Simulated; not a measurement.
```
CELL_PARAMETERS angstrom
4.06167 -4.06167 0.00000
4.06167 4.06167 0.00000
0.00000 0.00000 5.76840
ATOMIC_POSITIONS crystal
Tl 0.00000 0.00000 0.00000
Tl 0.50000 0.00000 0.50000
Tl 0.50000 0.50000 0.00000
Tl 0.00000 0.50000 0.50000
F 0.50000 0.00000 0.00000
F 0.00000 0.00000 0.50000
F 0.00000 0.50000 0.00000
F 0.50000 0.50000 0.50000
```

Space group I4/mmm; started from the TlF prototype; changed on purpose from its base cell (volume × 1.040).

These are results of DFT PBE, spin-orbit coupling, plane waves, PAW, not measurements.

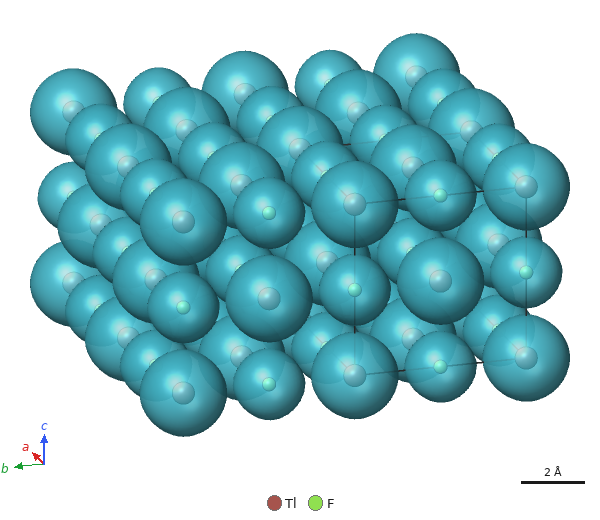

TlF. Isosurface of the valence electron density at 0.15 e/Å³ (cyan), seen at an oblique angle.

In a PAW calculation such maps are meaningful between the atoms, not at the nuclei.

> How is the density connected at this value?

At this value the density breaks into separate islands; it holds about 90 % of the electrons treated as valence (semicore included). It bridges none of the near contacts. It is pinched off along the sampled Tl–F (2.87 Å) contacts. On the grid the lowest density along these lines, outside the cores, is 0.13 e/Å³ (Tl–F, 2.87 Å).

Cost: the PBE fixed-volume relaxation with spin-orbit coupling behind this (2 atoms in its input) needed 7 s of wall time on 4 threads of Arm Neoverse V2, with a peak memory of 0.53 GiB. Command: `dft run input.yaml --threads 4 --pin off --max-ram 7168MiB --backend cpu --events-out ev --progress --plain --runs-dir out`. The host was shared, and the program was a development build.
